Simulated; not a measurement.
## Run report: ZnO, single-point calculation (part 3 of 3)

Continued. System: ZnO (slab, 12 atoms in the cell). Method: DFT, r2SCAN, plane waves, PAW, Ueff = -5 eV on O p, no spin polarisation; cutoff 500 eV, 9×9×1 k-mesh, Gaussian smearing of 0.05 eV. The structure derives from an entry of the Crystallography Open Database. Some settings of this run were made unusual or wrong on purpose.

Geometry of the input (Å; fractional positions):
```
3.2301  0.0000  0.0000
-1.6150  2.7973  0.0000
0.0000  0.0000  28.6666
O  0.3333  0.6667  0.2616
Zn 0.6667  0.3333  0.2836
O  0.6667  0.3333  0.3526
Zn 0.3333  0.6667  0.3746
O  0.3333  0.6667  0.4435
Zn 0.6667  0.3333  0.4655
O  0.6667  0.3333  0.5345
Zn 0.3333  0.6667  0.5565
O  0.3333  0.6667  0.6254
Zn 0.6667  0.3333  0.6474
O  0.6667  0.3333  0.7164
Zn 0.3333  0.6667  0.7384
```

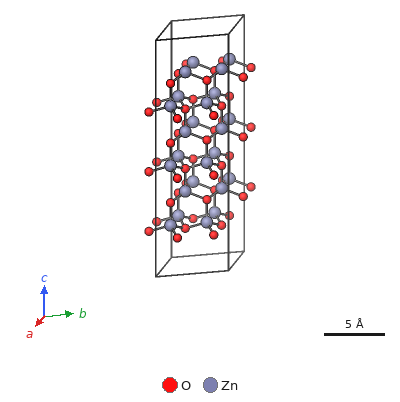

Figure 1. The structure as given in the input (ball-and-stick view of the 2 × 2 repeat of the cell, with the vacuum cut short, seen slightly off an axis; bonded neighbours outside the cell are drawn too).

```
SCF converged after 36 iterations
Free energy (F): -23376.202201 eV
Harris-Foulkes:  -23376.202201 eV  (|F-HF|=1.60e-7)
Internal energy: -23376.193511 eV  (E = F + TS)
E sigma→0 (E₀):  -23376.197856 eV
Entropy (-TS):   -0.008690 eV (-0.724 meV/atom)
Fermi energy:    2.308930 eV
Dipole field:    D = 0.114668 V/Å  (p = 0.164138 e·Å, saw-weighted, corrected)
Work function:   Φ+ = 3.6386 eV   Φ− = 6.9258 eV
Levels:          The Fermi level and band energies are counted from a zero that moves with the ramp; work functions are not
--- Per-component energies (eV) ---
  E_band       = -486.915273
  E_kinetic    = 1826.098503
  E_local      = -129675.052214  (includes V_loc(G=0)·N_el)
  E_nonlocal   = 4014.752555
  E_hartree    = 63441.481095
  E_xc         = -1177.318263
  E_vxc        = -946.776728  (∫ρ·V_xc dr)
  E_hubbard    = -9.781040  (on-site DFT+U / exact-exchange correction)
  E_vhub       = 59.240187  (the Hubbard potential's part of the band-sum identity)
  E_paw        = -12072.157147  (= ΣΔE_a)
  E_vpaw       = -2704.976079  (= ΣTr[D̂ρ^β])
  E_aug_tail   = 0.005246  (compensation charges beyond the density's cutoff)
  E_vtau       = 58.159490  (kinetic-family band-sum trace: ∫τ·v_τ [+ j·A + Jᵃ·Aᵃ] dr)
  E_efield     = 0.009411  (sawtooth field / dipole correction)
  E_vefield    = -1.284033  (∫n·V_field dr)
  E_ewald      = 50277.055701
  E_core_change = -1.287358  (= ΣΔE_core)
  E_smearing   = -0.008690  (= −TS)
  E_closure    = -0.000000  (closes the sum)
  Σ components = -23376.202201   (vs F -23376.202201, Δ=0.00e0)
--- Forces (eV/Å), atoms counted from 1 ---
  atom   1  O      0.00000000     0.00000000     0.58426715
  atom   2  Zn     0.00000000     0.00000000    -1.10450432
  atom   3  O      0.00000000    -0.00000000     0.43509553
  atom   4  Zn     0.00000000    -0.00000000    -0.34635856
  atom   5  O     -0.00000000     0.00000000     0.24597509
  atom   6  Zn     0.00000000     0.00000000    -0.25484424
  atom   7  O      0.00000000    -0.00000000     0.26982313
  atom   8  Zn     0.00000000    -0.00000000    -0.32312289
  atom   9  O     -0.00000000     0.00000000     0.34334628
  atom  10  Zn     0.00000000     0.00000000    -0.52773336
  atom  11  O      0.00000000     0.00000000     0.80197477
  atom  12  Zn     0.00000000    -0.00000000    -0.12369544
  max |Σ_I F_I| component: 2.23e-4 eV/Å
--- Stress (GPa, compression-positive) ---
        1.634694       0.000000      -0.000000
        0.000000       1.634694       0.000000
       -0.000000       0.000000       3.089583
  P = ⅓ Tr σ = 2.1197 GPa (21.197 kbar)
--- Band table (eV; the first three rows and the last of 12) ---
  k-point 0: bands = ["-19.8659", "-19.1691", "-18.7441", "-18.4060", "-18.0250", "-16.7792", "-6.0625", "-6.0625", "-5.9803", "-5.3504", "-5.3504", "-5.3060", "-5.1698", "-5.1698", "-4.8530", "-4.8530", "-4.8272", "-4.5288", "-4.5288", "-4.4867", "-4.3929", "-4.3929", "-4.2143", "-4.2143", "-4.1314", "-3.8623", "-3.8623", "-3.7441", "-3.7441", "-3.6851", "-3.5270", "-3.5270", "-3.2138", "-3.2138", "-3.1156", "-2.8365", "-2.8365", "-2.3545", "-1.4576", "-0.5797", "0.0654", "0.0654", "0.2779", "0.8025", "0.8025", "1.1545", "1.2458", "1.2458", "1.5966", "1.5966", "1.9726", "1.9726", "2.0479", "2.6842", "2.6842", "2.9646", "3.8900", "4.7254", "5.3469", "6.0595", "6.5095", "7.0808", "8.1942", "9.4468", "9.6228", "10.4879"]
  k-point 1: bands = ["-19.8157", "-19.1200", "-18.6955", "-18.3607", "-17.9841", "-16.7349", "-6.0893", "-6.0158", "-5.9339", "-5.3776", "-5.3009", "-5.2753", "-5.1838", "-5.1681", "-4.8833", "-4.8027", "-4.7904", "-4.5524", "-4.4780", "-4.4465", "-4.4094", "-4.3948", "-4.2302", "-4.1626", "-4.0855", "-3.8922", "-3.8644", "-3.7464", "-3.6902", "-3.6239", "-3.5285", "-3.4848", "-3.2153", "-3.2076", "-3.1085", "-2.8380", "-2.8311", "-2.2709", "-1.4462", "-0.7866", "-0.2622", "-0.0713", "0.0699", "0.5613", "0.6677", "0.7177", "1.0516", "1.1124", "1.4382", "1.4716", "1.7748", "1.8570", "2.1744", "2.2910", "2.5654", "3.4183", "4.3222", "5.1373", "5.7647", "6.4594", "6.8492", "7.5444", "8.4029", "9.6304", "9.6909", "10.6119"]
  k-point 2: bands = ["-19.6869", "-18.9938", "-18.5704", "-18.2441", "-17.8793", "-16.6212", "-6.1250", "-5.9000", "-5.8074", "-5.4133", "-5.2628", "-5.1846", "-5.1423", "-5.1407", "-4.9150", "-4.7227", "-4.6754", "-4.5590", "-4.4367", "-4.3900", "-4.3710", "-4.3478", "-4.2167", "-4.0293", "-3.9768", "-3.9204", "-3.8596", "-3.7134", "-3.5979", "-3.5508", "-3.5227", "-3.3648", "-3.2108", "-3.1655", "-3.0456", "-2.8360", "-2.8007", "-2.1684", "-1.7528", "-1.2398", "-0.7762", "-0.5859", "-0.4216", "-0.1285", "0.0704", "0.3223", "0.5188", "0.7722", "1.0130", "1.1528", "1.4771", "1.5616", "2.2633", "2.2713", "2.2773", "4.3840", "5.1971", "5.9976", "6.6242", "7.2014", "7.7796", "8.4319", "8.9741", "9.8356", "10.1263", "10.4428"]
  k-point 11: bands = ["-19.3698", "-18.6827", "-18.2609", "-17.9555", "-17.6220", "-16.3411", "-5.8717", "-5.5902", "-5.3414", "-5.1919", "-5.1373", "-5.0903", "-5.0079", "-4.6185", "-4.6173", "-4.4771", "-4.4577", "-4.4395", "-4.2659", "-4.2470", "-4.0053", "-3.9560", "-3.9241", "-3.8932", "-3.8648", "-3.6335", "-3.6207", "-3.4753", "-3.3871", "-3.3539", "-3.2908", "-3.2761", "-3.2659", "-3.1052", "-2.9372", "-2.9228", "-2.7800", "-2.6820", "-2.5582", "-2.4514", "-2.1224", "-1.8563", "-1.7819", "-1.3374", "-1.3043", "-0.9273", "-0.7606", "-0.2740", "-0.2002", "0.1571", "0.4935", "0.5024", "0.9633", "2.1428", "5.2537", "7.3062", "8.2722", "8.3246", "8.6762", "8.8617", "9.2076", "9.2254", "9.5660", "9.5747", "9.9637", "10.1146"]
Occupation matrices written to [file]
```

Outcome

- outcome: converged
- electrons treated: 108
- free energy: −23376.2022 eV
- Fermi energy: 2.309 eV
- gap on the k-point mesh: none (metallic)
- largest force (length of the vector): 1.105 eV/Å
- hardware: 1 thread of an x86-64 CPU, shared host
- wall time: 72 s
- peak memory: 1.1 GiB

What went wrong

The input was spoiled on purpose: an enormous or negative U (`hamiltonian.hubbard`). Such a U lies far outside the physical range. The run converged all the same; its numbers are those of the faulty input and shouldn't be used.
